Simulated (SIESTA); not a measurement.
# Ga₂AsP: 5 runs along one coordinate

System: Ga₂AsP (R3m, 4 atoms in the cell).
Method: Kohn-Sham DFT of a periodic cell, LDA, PseudoDojo 0.4 standard, converted to PSML, no spin polarisation (SIESTA 5.4.2).

The 5 runs differ only in the geometry, by an even scaling of the cell at fixed fractional positions. The structure derives from a Materials Project entry.

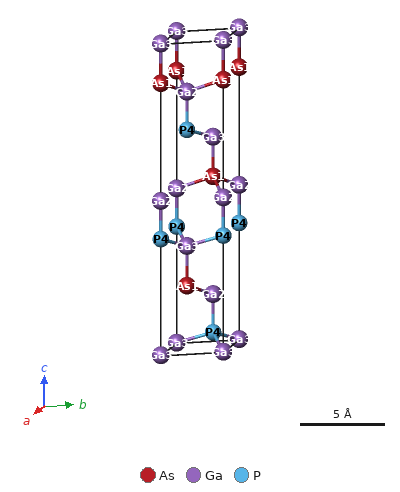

Figure 1. The structure of run 3 (ball-and-stick view of the cell 3 times as large as that of the calculation, set on its symmetry axes, seen slightly off an axis; atoms are numbered from 1 in the order of the input). An atom can appear more than once, as a periodic image.

## Input of run 3
```
SystemName                      Ga2AsP
SystemLabel                     Ga2AsP
NumberOfSpecies                 3
NumberOfAtoms                   4
%block ChemicalSpeciesLabel
  1  33 As
  2  31 Ga
  3  15 P
%endblock ChemicalSpeciesLabel

LatticeConstant                 1.0 Ang
%block LatticeVectors
     1.9519203867     1.1269417607     6.3741946830
    -1.9519203867     1.1269417607     6.3741946830
     0.0000000000    -2.2538835213     6.3741946830
%endblock LatticeVectors
AtomicCoordinatesFormat         Fractional
%block AtomicCoordinatesAndAtomicSpecies
     0.8750665300     0.8750665300     0.8750665300  1  As
     0.4975089600     0.4975089600     0.4975089600  2  Ga
     0.0024443000     0.0024443000     0.0024443000  2  Ga
     0.3749802200     0.3749802200     0.3749802200  3  P
%endblock AtomicCoordinatesAndAtomicSpecies

%block kgrid.MonkhorstPack
    8   0   0  0.0
    0   8   0  0.0
    0   0   8  0.0
%endblock kgrid.MonkhorstPack
XC.Functional                   LDA
XC.Authors                      PW92
PAO.BasisSize                   DZP
PAO.EnergyShift                 0.003 Ry
Mesh.Cutoff                     800 Ry
OccupationFunction              FD
ElectronicTemperature           0.05 eV
MaxSCFIterations                120
SCF.MustConverge                false
SCF.Mixer.Method                Pulay
SCF.Mixer.Weight                0.25
SCF.Mixer.History               8
SCF.DM.Tolerance                5.0e-05
SCF.H.Tolerance                 1.0e-03 eV
WriteForces                     true
Charge.Mulliken                 end
%block PAO.Basis
  As 4
  n=4 0 2
    5.501 0.000
  n=4 1 2
    7.297 0.000
  n=3 2 2
    2.890 0.000
  n=4 2 1
    7.297
  Ga 4
  n=4 0 2
    6.549 0.000
  n=4 1 2
    9.260 0.000
  n=3 2 2
    3.582 0.000
  n=4 2 1
    9.260
%endblock PAO.Basis
```

Command:
```bash
siesta < Ga2AsP.fdf > Ga2AsP.out 2>&1
```

Run 2 differs from it as follows:
```diff
-     1.9519203867     1.1269417607     6.3741946830
-    -1.9519203867     1.1269417607     6.3741946830
-     0.0000000000    -2.2538835213     6.3741946830
+     1.9385506494     1.1192227392     6.3305344451
+    -1.9385506494     1.1192227392     6.3305344451
+     0.0000000000    -2.2384454784     6.3305344451
```

## Results, with one run withheld

| run | volume per atom (Å³) | free energy per atom, from the lowest run given (meV) | pressure (GPa) | gap on the mesh (eV) |
| --- | --- | --- | --- | --- |
| 1 | 20.174 | 7.23 | 3.27 | 1.19 |
| 2 | 20.603 | ? | ? | ? |
| 3 | 21.032 | 0.00 | −0.44 | 1.08 |
| 4 | 21.461 | 3.37 | −2.03 | 0.95 |
| 5 | 21.890 | 10.76 | −3.45 | 0.80 |

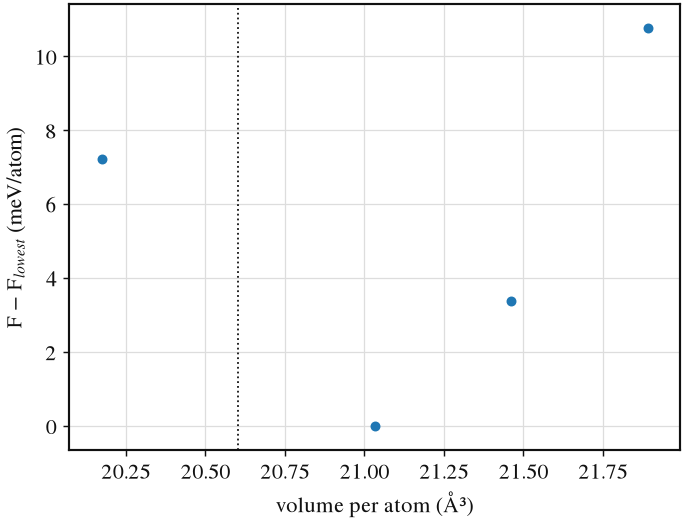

Figure 2. Free energy per atom of the runs given; the dotted line marks run 2.

What should run 2 give?

A quadratic polynomial in V^(−2/3) (the Birch–Murnaghan form), fitted to the 4 runs given, misses them by at most 0.01 meV per atom. With x = V^(−2/3) − 0.13087 Å⁻², it reads F = 0.355 − 1197.6 x + 7.094e+05 x² (meV per atom). At run 2 it gives 1.13 meV per atom, and the run itself gives 1.13. The slope of the fit gives a pressure −dF/dV of 1.32 GPa there, and the run prints 1.32 GPa. The fit has its minimum at 20.920 Å³ per atom, where V d²F/dV² gives 83.8 GPa. Cell shape and fractional positions are held, so this is the stiffness under even scaling; the relaxed bulk modulus wasn't computed. The gap on the mesh goes, without turning, from 1.19 eV in run 1 to 0.80 eV in run 5; run 2 has 1.15 eV. These are gaps of this functional on this mesh, which can miss the band edges; they aren't the measured gap.

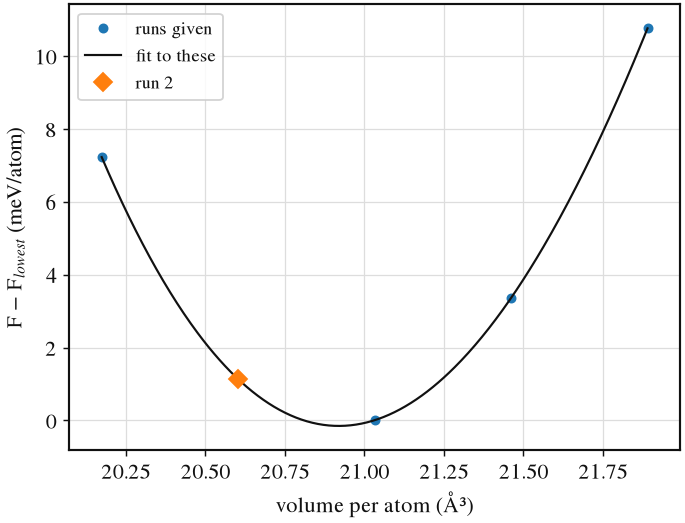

Figure 3. The fit and the withheld run.

## Some lines of the output (run 2)
```
[...]
outcell: Cell volume (Ang**3)        :     82.4110
stepf: Fermi-Dirac step function
siesta: Etot    =     -7228.624682
siesta: FreeEng =     -7228.624682
        iscf     Eharris(eV)        E_KS(eV)     FreeEng(eV)     dDmax    Ef(eV) dHmax(eV)
siesta: E_KS(eV) =            -7229.1649
siesta: E_KS - E_eggbox =     -7229.1649
siesta: Etot    =     -7229.164915
siesta: FreeEng =     -7229.164915
siesta:         Fermi =      -4.687763
siesta: Cell volume =         82.411023 Ang**3
    Orbital volume contribution        =           5.177038 eV
```

Notes: Points of doubt noted for this run: mulliken charges of long orbitals. With a small basis of atomic orbitals these values can differ much from converged plane-wave results.

Time and hardware: 3 of the runs behind this (LDA single point; inputs of 4 atoms) took 7.1 to 9 min of wall time each, on one thread of Arm Neoverse V2. The hosts were shared, so the times are rough.
